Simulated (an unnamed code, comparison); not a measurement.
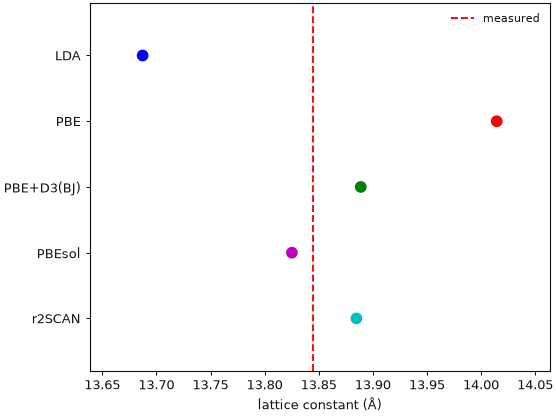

Plotted: lattice constant c (R3c, standard setting, hexagonal axes) by several levels of theory beside the measured value for LiNbO₃ (ferroelectric R3c), space group R3c (No. 161).

Calculation (unnamed code): density functional and related methods for the ideal system with static nuclei, beside a published experiment.

The measurement: XRD, Rietveld refinement; near-stoichiometric crystal grown by HTTSSG with K2O flux.

Settings: LDA: 420 eV, k mesh 6×6×6, own relaxed cell; PBE: 420 eV, k mesh 6×6×6, own relaxed cell; PBE+D3(BJ): 420 eV, k mesh 6×6×6, own relaxed cell; PBEsol: 420 eV, k mesh 6×6×6, own relaxed cell; r2SCAN: 500 eV, k mesh 6×6×6, own relaxed cell.

What is the measured value?

The measured value is 13.8443 Å.

Which level comes nearest, and how far is each from the measurement?

Nearest: PBEsol. From nearest to farthest: PBEsol 13.83 (−0.1 %); r2SCAN 13.88 (+0.3 %); PBE+D3(BJ) 13.89 (+0.3 %); LDA 13.69 (−1.1 %); PBE 14.01 (+1.2 %) (values in Å).

Do the levels err to one side?

The measurement lies within the span of the levels: LDA falls short and PBE overshoots, the usual pattern of over- and underbinding.

Caveats: about the measurement: near-stoichiometric control crystal grown from K2O-containing melt; no uncertainty given; about the measurement and the calculation: same hexagonal axis of the same R3c phase; measured on a near-stoichiometric crystal, computed with static nuclei; runs made as convergence tests (coarser mesh, lower cutoff, thinner slab) are left out here.

Notes kept with the whole set of runs made for this paper; some concern runs or levels that aren't shown here:
- Warning in the output of PBE, cutoff lowered to 240 eV probe on 6×6×6, PBE, cutoff lowered to 240 eV prerelax on 6×6×6, PBE, cutoff lowered to 240 eV relax on 6×6×6, PBE, cutoff lowered to 240 eV tight on 6×6×6: Warning: basis.ecutwfc = 240 eV is below the records' recommended 420 eV, and the density's cutoff is lower with it unless basis.ecutrho_ratio is high enough to keep the records' density cutoff: compare with a run at a higher cutoff
- The levels marked 'coarse k mesh' or 'cutoff lowered' are unconverged on purpose, to show what the saving costs.
- The runs used are flagged as follows: the cutoff lies below the one recommended for the datasets (PBE, cutoff lowered to 240 eV probe on 6×6×6, PBE, cutoff lowered to 240 eV prerelax on 6×6×6, PBE, cutoff lowered to 240 eV relax on 6×6×6, PBE, cutoff lowered to 240 eV tight on 6×6×6).
- Finished on this crystal but giving none of the quantities compared: PBEsol+SOC, G0W0 on PBE, dielectric-dependent PBE0.

Wall time of the runs with 10 atoms in the input, where recorded: PBE single point (3 runs), 3.2 to 31 s each on 1 to 4 threads; PBEsol single point, 8.7 s on 2 threads; LDA cell relaxation, 42 s on 4 threads; PBE+D3(BJ) cell relaxation, 44 s on 4 threads; r2SCAN cell relaxation, 55 s on 4 threads; PBEsol cell relaxation, 1.7 min on 2 threads; PBE cell relaxation (6 runs), 26 s to 3.6 min each on 1 to 4 threads. They ran on various AMD EPYC, Arm Neoverse and Intel Xeon processors. Launch command of the longest: `dft run input.yaml --threads 1 --pin off --max-ram 2560MiB --backend cpu --events-out ev --progress --plain --runs-dir out`. This isn't a like-for-like benchmark. The hosts were shared with other jobs. The unnamed code was a development build.
